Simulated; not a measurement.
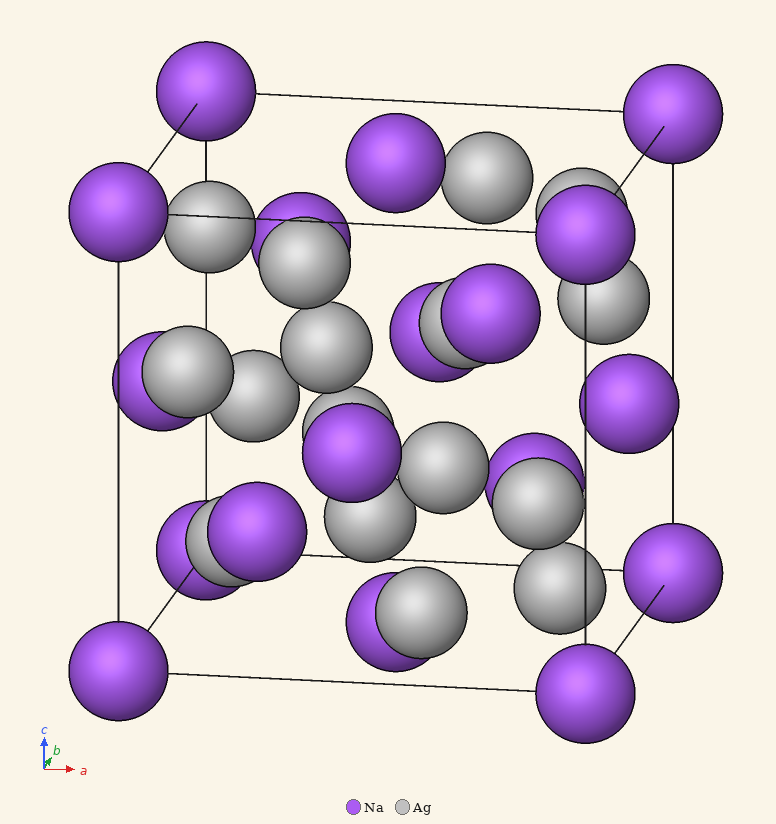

We look at a spheres-only model of the crystal from a general direction. The edges of the conventional unit cell are marked. Cell: a = 8.022 Å, b = 8.022 Å, c = 8.022 Å, α = 90.00°, β = 90.00°, γ = 90.00°.

- The solid is NaAg2.
- Its lattice is face-centred cubic, its space group Fd-3m (No. 227).
- Prototype: cubic Laves phase (C15, MgCu₂ type).
- The cell comprises 8 formula units: 8 Na, 16 Ag.
- About every Na there are twelve Ag and four Na (about 3.3 Å to Ag, 3.5 Å to Na). Around each Ag lie six Na and six Ag (about 3.3 Å to Na, 2.8 Å to Ag).

Provenance: a structure as deposited in the Crystallography Open Database. The picture shows the end point of a geometry optimisation with DFT PBE, scalar-relativistic, plane waves, PAW.

The PBE cell relaxation behind this (6 atoms in its input) took 46 s of wall time on one thread of Arm Neoverse V2, with a peak memory of 0.47 GiB. The host was shared with other jobs. The program was a development build.
